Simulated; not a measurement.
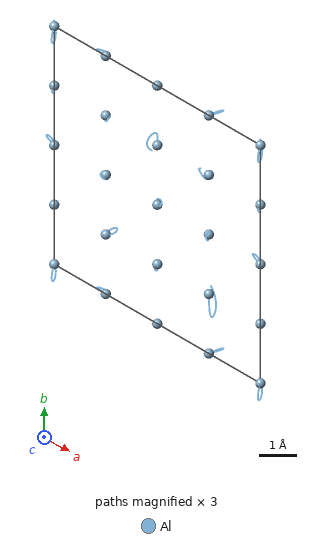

First-principles dynamics of a 16-atom cell of Al (set up in Fm-3m), 102 fs long. Lines trace each atom's path, in the colour of its element; spheres stand at the starting positions. The excursions are magnified 3 times. Seen along the c axis in the simulation cell.

These are results of DFT PBEsol, scalar-relativistic, plane waves, PAW, not measurements. Run with plane-wave cutoff 420 eV; k-point mesh 4 × 4 × 4; Fermi-Dirac smearing 0.05 eV; Nosé-Hoover thermostat (NVT); set temperature 200 K; time step 3 fs.

Input file:
```yaml
crystal:
  lattice:
    - [-4.04796, -4.04796, 4.04796]
    - [4.04796, -4.04796, -4.04796]
    - [4.04796, 4.04796, 4.04796]
  atoms:
    - { symbol: Al, position: [0.25, 0.75, 0.0] }
    - { symbol: Al, position: [0.0, 0.75, 0.25] }
    - { symbol: Al, position: [0.5, 0.5, 0.0] }
    - { symbol: Al, position: [0.25, 0.5, 0.25] }
    - { symbol: Al, position: [0.0, 0.5, 0.5] }
    - { symbol: Al, position: [0.75, 0.75, 0.5] }
    - { symbol: Al, position: [0.5, 0.75, 0.75] }
    - { symbol: Al, position: [0.0, 0.0, 0.0] }
    - { symbol: Al, position: [0.75, 0.25, 0.0] }
    - { symbol: Al, position: [0.5, 0.25, 0.25] }
    - { symbol: Al, position: [0.25, 0.25, 0.5] }
    - { symbol: Al, position: [0.0, 0.25, 0.75] }
    - { symbol: Al, position: [0.75, 0.5, 0.75] }
    - { symbol: Al, position: [0.75, 0.0, 0.25] }
    - { symbol: Al, position: [0.5, 0.0, 0.5] }
    - { symbol: Al, position: [0.25, 0.0, 0.75] }
basis:
  ecutwfc: 420
kpoints:
  mp_grid: { grid: [4, 4, 4], shift: [0.5, 0.5, 0.5] }
hamiltonian:
  xc: pbesol
scf:
  occupations: { method: fermi_dirac, width: 0.05 }
  lower_state_search: "off"
  convergence: { dr2_threshold: 1.0e-07 }
output:
  forces: true
  stress: true
md:
  timestep: 3.0
  n_steps: 34
  ensemble: nvt_nose_hoover
  temperature: 200.0
  initial_velocities: maxwell_boltzmann
  seed: 17739
```

Run as
```bash
dft run input.yaml --threads 4 --pin off --max-ram 5120MiB --backend cpu --events-out ev --progress --plain --runs-dir out
```

> How do the atoms move?

In the second half of the run the atoms are, in the root-mean-square, this far from where they began (common drift taken out): Al 0.09 Å. The run lasts only 102 fs, too short to tell vibration from diffusion. The conserved quantity stays between 0 and 0.075 meV per atom of its start. A straight-line fit has a slope that amounts to +0.01 meV per atom over 102 fs (under 0.1 % of the mean kinetic energy), and the ripple about it is 0.3 % of the kinetic energy's fluctuation. With a drift under 2 % and a ripple under 7 %, the integration is accurate.

The run took of the order of 5 core-minutes on a shared host.
